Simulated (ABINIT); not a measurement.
**Optical-spectrum calculation of Te (part 2 of 2)**

Te (1 atom in the cell); Kohn-Sham DFT of a periodic cell, LDA, PseudoDojo NC SR LDA v0.4.1 standard, no spin polarisation (ABINIT 10.8.3); cutoff 952.4 eV, 10×10×10 k-mesh, fermi-dirac of 0.05 eV. The structure derives from a Materials Project entry.

Geometry of the input (Å; fractional positions):
```
2.3059  1.3313  1.6910
-2.3059  1.3313  1.6910
0.0000  -2.6626  1.6910
Te 0.5000  0.5000  0.5000
```

Log, continued
```
--- !ResultsGS
iteration_state: {dtset: 1, }
comment   : Summary of ground state results
lattice_vectors:
- [  4.3575277,   2.5158198,   3.1954394, ]
- [ -4.3575277,   2.5158198,   3.1954394, ]
- [  0.0000000,  -5.0316396,   3.1954394, ]
lattice_lengths: [   5.96056,    5.96056,    5.96056, ]
lattice_angles: [ 93.951,  93.951,  93.951, ] # degrees, (23, 13, 12)
lattice_volume:   2.1018490E+02
convergence: {deltae:  9.237E-13, res2:  4.313E-13, residm:  4.562E-04, diffor: null, }
etotal    :  -1.04631231E+02
entropy   :   0.00000000E+00
fermie    :   2.01317607E-01
cartesian_stress_tensor: # hartree/bohr^3
- [  5.21320810E-05,   0.00000000E+00,   0.00000000E+00, ]
- [  0.00000000E+00,   5.21320831E-05,   0.00000000E+00, ]
- [  0.00000000E+00,   0.00000000E+00,   3.62863124E-05, ]
pressure_GPa:  -1.3784E+00
xred      :
- [  5.0000E-01,   5.0000E-01,   5.0000E-01, Te]
cartesian_forces: # hartree/bohr
- [ -0.00000000E+00,  -0.00000000E+00,  -0.00000000E+00, ]
force_length_stats: {min:   0.00000000E+00, max:   0.00000000E+00, mean:   0.00000000E+00, }
...

 Integrated electronic density in atomic spheres:
 ------------------------------------------------
 Atom  Sphere_radius  Integrated_density
    1        2.00000         11.94388329
================================================================================

 ----iterations are completed or convergence reached----

 Mean square residual over all n,k,spin=   51.995E-08; max=  45.615E-05
 reduced coordinates (array xred) for    1 atoms
       0.500000000000      0.500000000000      0.500000000000
 rms dE/dt=  0.0000E+00; max dE/dt=  0.0000E+00; dE/dt below (all hartree)
    1       0.000000000000      0.000000000000      0.000000000000

 cartesian coordinates (angstrom) at end:
    1      0.00000000000000     0.00000000000000     2.53643055415960

 cartesian forces (hartree/bohr) at end:
    1     -0.00000000000000    -0.00000000000000    -0.00000000000000
 frms,max,avg= 0.0000000E+00 0.0000000E+00   0.000E+00  0.000E+00  0.000E+00 h/b

 cartesian forces (eV/Angstrom) at end:
    1     -0.00000000000000    -0.00000000000000    -0.00000000000000
 frms,max,avg= 0.0000000E+00 0.0000000E+00   0.000E+00  0.000E+00  0.000E+00 e/A
 length scales=  5.960556140600  5.960556140600  5.960556140600 bohr
              =  3.154190471774  3.154190471774  3.154190471774 angstroms
 Fermi (or HOMO) energy (hartree) =   0.20132   Average Vxc (hartree)=  -0.38403
 Eigenvalues (hartree) for nkpt= 116  k points:
 kpt#   1, nband= 12, wtk=  0.00100, kpt=  0.0000  0.0000  0.0000 (reduced coord)
  -1.17125   -1.17125   -1.16876   -1.16876   -1.16793   -0.31448    0.23622    0.25319
   0.25319    0.43111    0.43111    0.44126
      occupation numbers for kpt#   1
   2.00000    2.00000    2.00000    2.00000    2.00000    2.00000    0.00000    0.00000
   0.00000    0.00000    0.00000    0.00000
 prteigrs : prtvol=0 or 1, do not print more k-points.

--- !EnergyTerms
iteration_state     : {dtset: 1, }
comment             : Components of total free energy in Hartree
kinetic             :  5.68095939435908E+01
hartree             :  2.52257297038696E+01
xc                  : -2.42585347119539E+01
Ewald energy        : -6.11361364004289E+01
psp_core            :  2.75225826248721E+00
local_psp           : -7.51233380701205E+01
non_local_psp       : -2.89006114850262E+01
internal            : -1.04631038757582E+02
'-kT*entropy'       : -1.92058547917684E-04
total_energy        : -1.04631230816130E+02
total_energy_eV     : -2.84716083513010E+03
band_energy         : -1.17836118889164E+01
...

 Cartesian components of stress tensor (hartree/bohr^3)
  sigma(1 1)=  5.21320810E-05  sigma(3 2)=  0.00000000E+00
  sigma(2 2)=  5.21320831E-05  sigma(3 1)=  0.00000000E+00
  sigma(3 3)=  3.62863124E-05  sigma(2 1)=  0.00000000E+00

-Cartesian components of stress tensor (GPa)         [Pressure= -1.3784E+00 GPa]
- sigma(1 1)=  1.53377878E+00  sigma(3 2)=  0.00000000E+00
- sigma(2 2)=  1.53377884E+00  sigma(3 1)=  0.00000000E+00
- sigma(3 3)=  1.06758017E+00  sigma(2 1)=  0.00000000E+00

================================================================================
== DATASET  2 ==================================================================

--- !DatasetInfo
iteration_state: {dtset: 2, }
dimensions: {natom: 1, nkpt: 116, mband: 24, nsppol: 1, nspinor: 1, nspden: 1, mpw: 2114, }
cutoff_energies: {ecut:  35.0, pawecutdg:  -1.0, }
electrons: {nelect:   1.60000000E+01, charge:   0.00000000E+00, occopt:   3.00000000E+00, tsmear:   1.83746611E-03, }
meta: {optdriver: 0, ionmov: 0, optcell: 0, iscf: -3, paral_kgb: 0, }
...

 mkfilename : getden/=0, take file _DEN from output of DATASET   1.

 Exchange-correlation functional for the present dataset will be:
  LDA: Perdew-Wang 92 LSD fit to Ceperley-Alder data - ixc=7
  J.P.Perdew and Y.Wang, PRB 45, 13244 (1992)

 Real(R)+Recip(G) space primitive vectors, cartesian coordinates (Bohr,Bohr^-1):
 R(1)=  4.3575277  2.5158198  3.1954394  G(1)=  0.1147440  0.0662475  0.1043153
 R(2)= -4.3575277  2.5158198  3.1954394  G(2)= -0.1147440  0.0662475  0.1043153
 R(3)=  0.0000000 -5.0316396  3.1954394  G(3)=  0.0000000 -0.1324949  0.1043153
 Unit cell volume ucvol=  2.1018490E+02 bohr^3
 Angles (23,13,12)=  9.39507615E+01  9.39507615E+01  9.39507615E+01 degrees

 getcut: wavevector=  0.0000  0.0000  0.0000  ngfft=  32  32  32
         ecut(hartree)=     35.000   => boxcut(ratio)=   2.01597
--------------------------------------------------------------------------------

================================================================================

--- !BeginCycle
iteration_state: {dtset: 2, }
solver: {iscf: -3, nstep: 120, nline: 4, wfoptalg: 0, }
tolerances: {tolwfr: 1.00E-12, }
...

     iter   Etot(hartree)      deltaE(h)  residm     vres2
 Non-SCF case, kpt    1 (  0.00000  0.00000  0.00000), residuals and eigenvalues=
  4.06E-13  2.38E-13  5.50E-13  5.73E-13  1.45E-13  2.59E-13  1.17E-13  2.78E-13
  6.06E-13  3.97E-13  2.26E-13  4.17E-13  1.34E-13  6.30E-13  7.09E-13  6.41E-13
  7.43E-13  9.36E-13  2.68E-13  4.77E-13  2.41E-13  1.26E-12  1.03E-10  6.53E-09
 -1.1712E+00 -1.1712E+00 -1.1688E+00 -1.1688E+00 -1.1679E+00 -3.1448E-01
  2.3622E-01  2.5319E-01  2.5319E-01  4.3111E-01  4.3111E-01  4.4126E-01
  8.3341E-01  8.3341E-01  8.5792E-01  8.8819E-01  8.8819E-01  8.9124E-01
  9.8468E-01  9.8789E-01  9.8789E-01  1.0711E+00  1.0711E+00  1.1732E+00
 prteigrs : prtvol=0 or 1, do not print more k-points.

--- !ResultsGS
iteration_state: {dtset: 2, }
comment   : Summary of ground state results
lattice_vectors:
- [  4.3575277,   2.5158198,   3.1954394, ]
- [ -4.3575277,   2.5158198,   3.1954394, ]
- [  0.0000000,  -5.0316396,   3.1954394, ]
lattice_lengths: [   5.96056,    5.96056,    5.96056, ]
lattice_angles: [ 93.951,  93.951,  93.951, ] # degrees, (23, 13, 12)
lattice_volume:   2.1018490E+02
convergence: {deltae:  0.000E+00, res2:  0.000E+00, residm:  9.992E-13, diffor:  0.000E+00, }
etotal    :  -1.04631231E+02
entropy   :   0.00000000E+00
fermie    :   2.01317606E-01
cartesian_stress_tensor: null
pressure_GPa: null
xred      :
- [  5.0000E-01,   5.0000E-01,   5.0000E-01, Te]
cartesian_forces: null
force_length_stats: {min: null, max: null, mean: null, }
...

 Integrated electronic density in atomic spheres:
 ------------------------------------------------
 Atom  Sphere_radius  Integrated_density
    1        2.00000         11.94388330
================================================================================

 ----iterations are completed or convergence reached----

 Mean square residual over all n,k,spin=   44.873E-14; max=  99.915E-14
 reduced coordinates (array xred) for    1 atoms
       0.500000000000      0.500000000000      0.500000000000

 cartesian coordinates (angstrom) at end:
    1      0.00000000000000     0.00000000000000     2.53643055415960
 length scales=  5.960556140600  5.960556140600  5.960556140600 bohr
              =  3.154190471774  3.154190471774  3.154190471774 angstroms
 Eigenvalues (hartree) for nkpt= 116  k points:
 kpt#   1, nband= 24, wtk=  0.00100, kpt=  0.0000  0.0000  0.0000 (reduced coord)
  -1.17125   -1.17125   -1.16876   -1.16876   -1.16793   -0.31448    0.23622    0.25319
   0.25319    0.43111    0.43111    0.44126    0.83341    0.83341    0.85792    0.88819
   0.88819    0.89124    0.98468    0.98789    0.98789    1.07106    1.07106    1.17317
      occupation numbers for kpt#   1
   2.00000    2.00000    2.00000    2.00000    2.00000    2.00000    0.00000    0.00000
   0.00000    0.00000    0.00000    0.00000    0.00000    0.00000    0.00000    0.00000
   0.00000    0.00000    0.00000    0.00000    0.00000    0.00000    0.00000    0.00000
 prteigrs : prtvol=0 or 1, do not print more k-points.

--- !EnergyTerms
iteration_state     : {dtset: 2, }
comment             : Components of total free energy in Hartree
kinetic             :  5.68095939731783E+01
hartree             :  2.52257297038696E+01
xc                  : -2.42585347119539E+01
Ewald energy        : -6.11361364004289E+01
psp_core            :  2.75225826248721E+00
local_psp           : -7.51233380701205E+01
non_local_psp       : -2.89006114853935E+01
internal            : -1.04631038728362E+02
'-kT*entropy'       : -1.92058548468528E-04
total_energy        : -1.04631230786910E+02
...

--- !EnergyTermsDC
iteration_state     : {dtset: 2, }
comment             : '"Double-counting" decomposition of free energy'
band_energy         : -1.17836120466993E+01
Ewald energy        : -6.11361364004289E+01
psp_core            :  2.75225826248721E+00
xc_dc               : -3.44635485729062E+01
internal            : -1.04631038757547E+02
'-kT*entropy'       : -1.92058548468528E-04
total_energy_dc     : -1.04631230816096E+02
...

================================================================================
== DATASET  3 ==================================================================

--- !DatasetInfo
iteration_state: {dtset: 3, }
dimensions: {natom: 1, nkpt: 116, mband: 20, nsppol: 1, nspinor: 1, nspden: 1, mpw: 2114, }
cutoff_energies: {ecut:  35.0, pawecutdg:  -1.0, }
electrons: {nelect:   1.60000000E+01, charge:   0.00000000E+00, occopt:   3.00000000E+00, tsmear:   1.83746611E-03, }
meta: {optdriver: 8, wfk_task: 7, }
...

 mkfilename : getwfk/=0, take file _WFK from output of DATASET   2.

 Exchange-correlation functional for the present dataset will be:
  LDA: Perdew-Wang 92 LSD fit to Ceperley-Alder data - ixc=7
  J.P.Perdew and Y.Wang, PRB 45, 13244 (1992)

--------------------------------------------------------------------------------

 Computation of velocity matrix elements (DDK)

 Parameters extracted from the Abinit header:
    ecut:     35.0
    nkpt:    1000
    mband:   24
    nsppol:  1
    nspinor: 1
    useylm:  0
    inclvkb: 2
    bmin: 1, bmax: 24
    Computing diagonal and off-diagonal matrix elements
    Between band index bmin: 1, bmax: 24

== END DATASET(S) ==============================================================
================================================================================

 -outvars: echo values of variables after computation  --------
            acell      5.9605561406E+00  5.9605561406E+00  5.9605561406E+00 Bohr
           etotal1    -1.0463123082E+02
           etotal2    -1.0463123082E+02
           etotal3     0.0000000000E+00
            fcart1    -0.0000000000E+00 -0.0000000000E+00 -0.0000000000E+00
            fcart3     0.0000000000E+00  0.0000000000E+00  0.0000000000E+00
            rprim      7.3106058810E-01  4.2207802730E-01  5.3609752420E-01
                      -7.3106058810E-01  4.2207802730E-01  5.3609752420E-01
                       0.0000000000E+00 -8.4415605460E-01  5.3609752420E-01
           strten1     5.2132080985E-05  5.2132083069E-05  3.6286312352E-05
                       0.0000000000E+00  0.0000000000E+00  0.0000000000E+00
           strten3     0.0000000000E+00  0.0000000000E+00  0.0000000000E+00
                       0.0000000000E+00  0.0000000000E+00  0.0000000000E+00
           xangst      0.0000000000E+00  0.0000000000E+00  2.5364305542E+00
             xred      5.0000000000E-01  5.0000000000E-01  5.0000000000E-01
 Calculation completed.
```

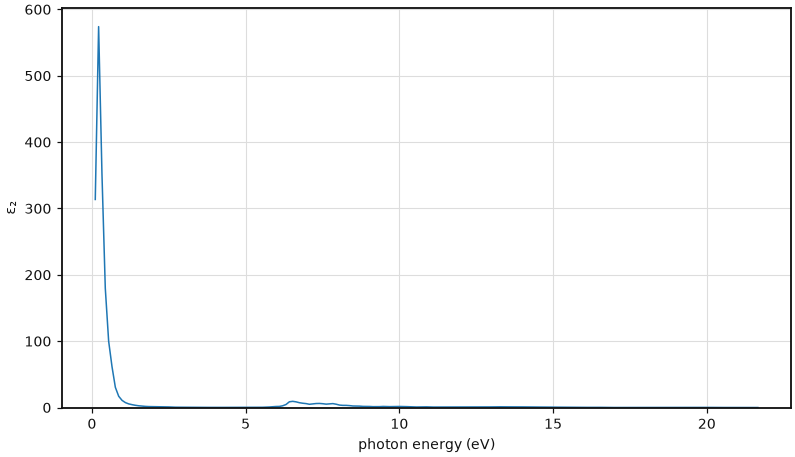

Imaginary part of the dielectric function (first component that the program prints). The highest peak, 574.1, lies at 0.22 eV.

Key numbers

- outcome: converged
- space group (tolerance 0.01 Å): R-3m (166)
- electrons treated: 16
- free energy: −2847.1608 eV
- Fermi energy: 5.478 eV
- gap on the k-point mesh: none (metallic)
- pressure: −1.38 GPa
- largest force (length of the vector): under 0.001 eV/Å

Points of doubt noted for this run: no intraband term.
